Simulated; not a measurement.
GaAs: several calculations on one system

Part 1: Relaxation

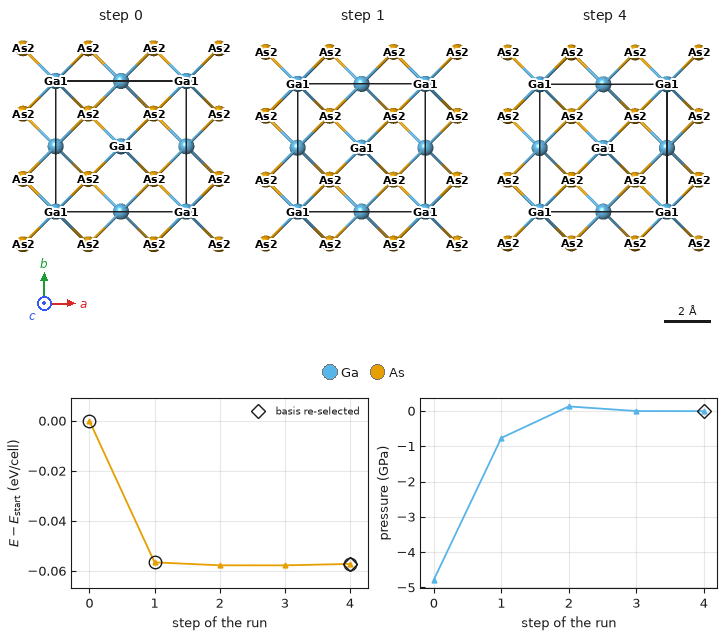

Frames of a relaxation of crystalline GaAs (set up in F-43m), marked on the history of the run. Style: ball-and-stick. Shown: the conventional cell (4 times the calculation's cell), along the c axis. Lengths and directions refer to the drawn axes.

Theory: DFT LDA, scalar-relativistic, plane waves, PAW.

Input file:
```yaml
crystal:
  lattice:
    - [0.0, 2.87509105, 2.87509105]
    - [2.87509105, 0.0, 2.87509105]
    - [2.87509105, 2.87509105, 0.0]
  atoms:
    - { symbol: Ga, position: [0.0, 0.0, 0.0] }
    - { symbol: As, position: [0.75, 0.75, 0.75] }
basis:
  ecutwfc: 420
kpoints:
  mp_grid: { grid: [12, 12, 12] }
hamiltonian:
  xc: lda
scf:
  occupations: { method: gaussian, width: 0.1 }
output:
  forces: true
  stress: true
  eigenvalues: true
  write_density: true
  write_potential: true
  elf: true
  volumetric_format: npy
relax:
  adjacent_minimum: "off"
  f_tol: 0.005
  max_steps: 80
  cell: { stress_tol: 0.05 }
```

Command:
```bash
dft run input.yaml --threads 4 --pin off --max-ram 8192MiB --backend cpu --events-out ev --progress --plain --runs-dir out
```

**Describe the path.**

The atoms keep their places relative to the cell (all moves are under 0.005 Å). Cell: a = b = c 5.750 → 5.603 Å (−2.6 %). Volume −7.5 %. Among the contacts that change: Ga1–As2 2.490 → 2.426 Å. The space group stays F-43m (No. 216). The energy falls by 57.2 meV per cell of the calculation in 3 accepted moves (4 points after the start). All forces vanish by symmetry, so only the cell relaxes. Pressure: −4.78 GPa at the start and −0.01 GPa at the end. At 1 point the geometry stayed and the basis and grid were re-selected for the new cell (energy shift of 0.6 meV per cell of the calculation at most each time). Energy changes below include the shifts from bases selected anew. From step 0 to 1: volume −6.5 %, energy −56.6 meV per cell of the calculation. From step 1 to 4: volume −1.0 %, energy −0.6 meV per cell of the calculation.

Part 2: Relaxation

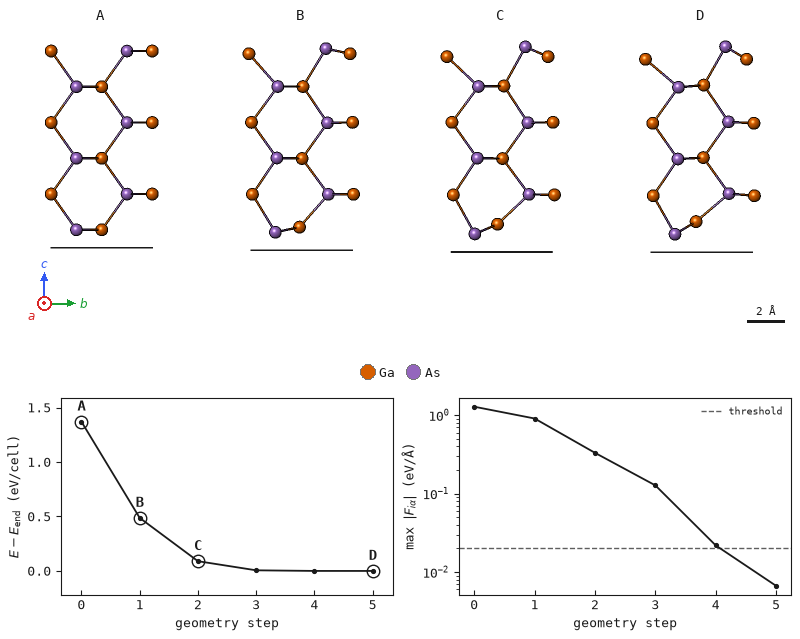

Frames of a relaxation of a slab of composition GaAs (cut from the F-43m phase), marked on the history of the run. A ball-and-stick model of the 2 × 1 repeat of the cell, outlined in the plane, without the vacuum, seen along the a axis.

Case: (1 1 0) slab, atoms relaxed. The slab is the (1 1 0) face of GaAs.

These are results of DFT LDA, scalar-relativistic, plane waves, PAW, not measurements. (plane-wave cutoff 420 eV; k-point mesh 9 × 6 × 1; occupations gaussian; smearing width 0.05 eV; no spin polarisation; dipole correction; atoms relaxed in a fixed cell; force threshold 0.02 eV/Å; at most 60 steps)

### What happens along the run?

The largest moves relative to the layer's centre, 0.55 Å, are those of Ga atoms. By element the largest moves are Ga 0.55 Å, As 0.25 Å. The lattice vectors keep their values. Among the contacts that change: As–Ga 2.426 → 2.403 Å, As–Ga 2.426 → 2.448 Å. Bond angles that change, for instance: Ga–As–Ga 109.5° → 89.2°, Ga–As–Ga 109.5° → 94.9°, As–Ga–As 109.5° → 123.9°. Over 5 geometry steps the energy falls by 1.371 eV per cell of the calculation. The largest force component goes from 1.3 to 0.0067 eV/Å. Cost: 5.3 min on 4 threads of Arm Neoverse V1, with other jobs on the host, peak memory 1.8 GiB. From step 0 to 1: Ga atoms move most (0.19 Å), energy −0.884 eV per cell of the calculation. From step 1 to 2: Ga atoms move most (0.19 Å), energy −0.398 eV per cell of the calculation. From step 2 to 5: Ga atoms move most (0.17 Å), energy −89.5 meV per cell of the calculation.

```
step  E − E(0), meV/atom  largest force component, eV/Å
   0                0.00                         1.2803
   1              -73.66                         0.9056
   2             -106.80                         0.3304
   3             -113.78                         0.1271
   4             -114.24                         0.0218
   5             -114.26                         0.0067
```

Part 3: A change

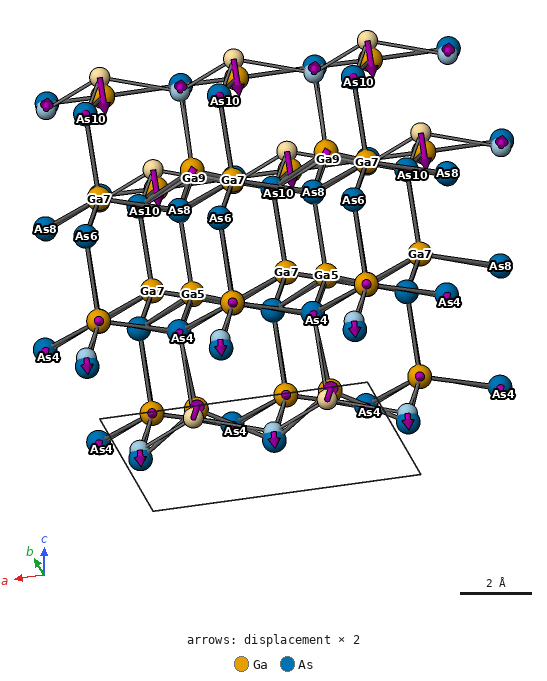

A (1 1 0) slab of GaAs as cut from the relaxed bulk, drawn pale, and a changed version of it, drawn solid. The purple arrows show how the atoms are displaced, magnified 2 times. A ball-and-stick model of the 2 × 1 repeat of the cell, outlined in the plane, without the vacuum, seen from a free direction.

All numbers below come from DFT LDA, scalar-relativistic, plane waves, PAW. Set-up: plane-wave cutoff 420 eV; occupations gaussian; no spin polarisation. The k-mesh is chosen for each cell (12×12×12, 9×6×1). Smearing widths differ between the runs.

**What was done to the structure, and with what result?**

The atoms of the slab are relaxed at the bulk's in-plane cell. The surface energy (mean of the two faces) falls from 1.30 to 0.80 J/m². The top spacing, between the GaAs and GaAs planes, goes from 1.98 to 1.84 Å (−7.1 %), the bottom one (GaAs to GaAs) from 1.98 to 1.84 Å (−7.1 %). The top plane rumples by 0.70 Å. The lattice vectors keep their values. The largest moves relative to the layer's centre, 0.55 Å, are those of Ga atoms. By element the largest moves are Ga 0.55 Å, As 0.25 Å. Among the bonded contacts that change: As–Ga 2.426 → 2.397 to 2.450 Å.

Part 4: Series

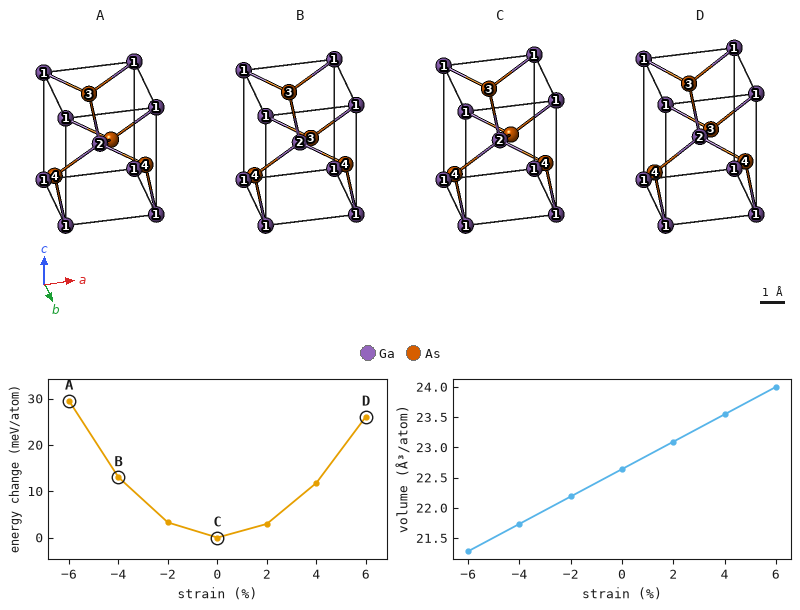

Members of a series of calculations on solid GaAs (set up in F-43m), marked on the first curve. A ball-and-stick model of the cell of the calculation, seen from a free direction.

These are results of DFT PBEsol, scalar-relativistic, plane waves, PAW, not measurements. Settings: plane-wave cutoff 420 eV; k-point mesh 10 × 10 × 6; occupations gaussian; smearing width 0.01 eV; no spin polarisation.

Which kind of strain is it, and how does the structure respond?

Strain along c alone, the other axes held, atoms relaxed. A (strain −6.0 %): energy change 29.5 meV/atom, volume 21.28 Å³ per atom. B (strain −4.0 %): energy change 13.0 meV/atom, volume 21.73 Å³ per atom. C (strain 0.0 %): energy change 0.0 meV/atom, volume 22.64 Å³ per atom. D (strain 6.0 %): energy change 26.1 meV/atom, volume 24.00 Å³ per atom. The rest compares A with D. Cell: a = b unchanged at 4.001 Å, c 5.318 → 5.997 Å (+12.8 %). Volume +12.8 %. Some distances before and after: As–Ga 2.402 → 2.500 Å.
